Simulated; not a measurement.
# SnSe: what the fields show

```
Sn Se
1.0
     4.28533    0.00000    0.00000
     0.00000    4.28533    0.00000
     0.00000    0.00000   10.99069
Sn Se
2 2
Cartesian
  2.1427 0.0000 4.0911
  0.0000 2.1427 6.8996
  1.9177 0.0000 6.7707
  0.0000 2.1427 4.2200
```

Space group Pm; a structure from a database of computed crystals, not necessarily the ambient phase; changed on purpose from its base cell (atom 3 (Se) moved by (-0.225, +0.000) A along x and y); not relaxed (largest force 0.3 eV/Å).

Computed with an electronic-structure code, DFT LDA, scalar-relativistic, plane waves, PAW.

In a PAW calculation such maps are meaningful between the atoms, not at the nuclei.

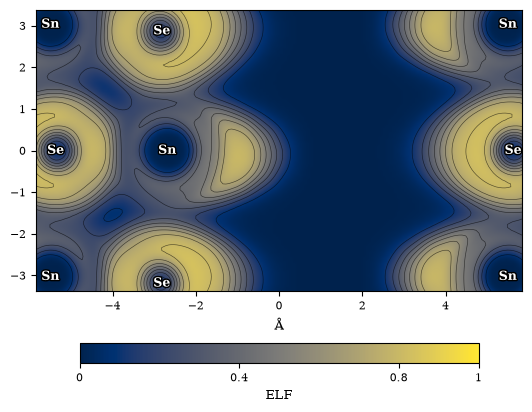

Figure 1. Electron localisation function on the (110) plane of the conventional cell.

Question: Read the bonding off the picture.

Answer:
- Atoms in the plane: Sn and Se.
- Sn–Se (2.68 Å): the ELF is about 0.55 at the midpoint.
- Sn–Se (2.88 Å): the ELF is about 0.45 at the midpoint and 0.30 at its lowest between the atoms.
- Sn–Se (3.03 Å): the ELF is about 0.35 at the midpoint.

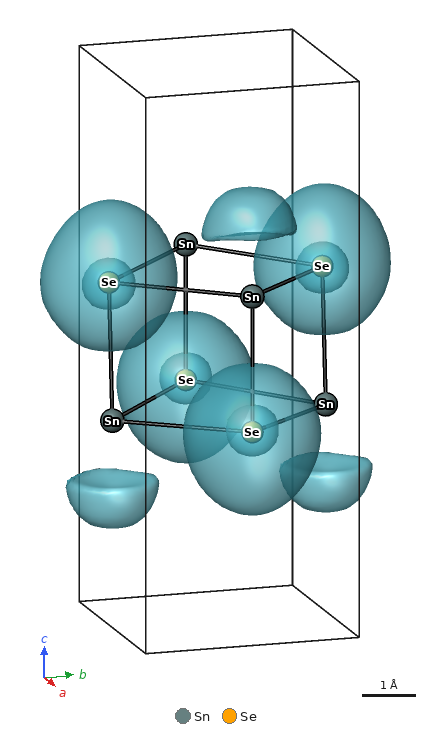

Figure 2. Isosurface of the ELF at 0.6 (cyan), seen slightly off an axis. Core shells and regions of very low density are left out. Sticks mark near contacts.

Question: What do the ELF domains correspond to?

Answer: The ELF exceeds this value in two lobes on Sn, pointing away from the bonds (lone pairs) and two regions wrapped around Se (the valence shell of each), counted in one cell of 4 atoms. Regions shared between cells count once.

Question: Metal or insulator at this level of theory?

Answer: It is gapped, with a Kohn–Sham gap of 1.4 eV on the k-point mesh (the band edges may lie off the mesh, which would make the gap smaller).

Timing: the LDA single point behind this (4 atoms in its input) took 32 s of wall time on one thread of Intel Xeon Platinum 8488C (Sapphire Rapids), with a peak memory of 0.61 GiB. Launch command: `dft run input.yaml --threads 1 --pin off --max-ram 2560MiB --backend cpu --events-out ev --progress --plain --runs-dir out`. The host was shared with other jobs. The program was a development build.
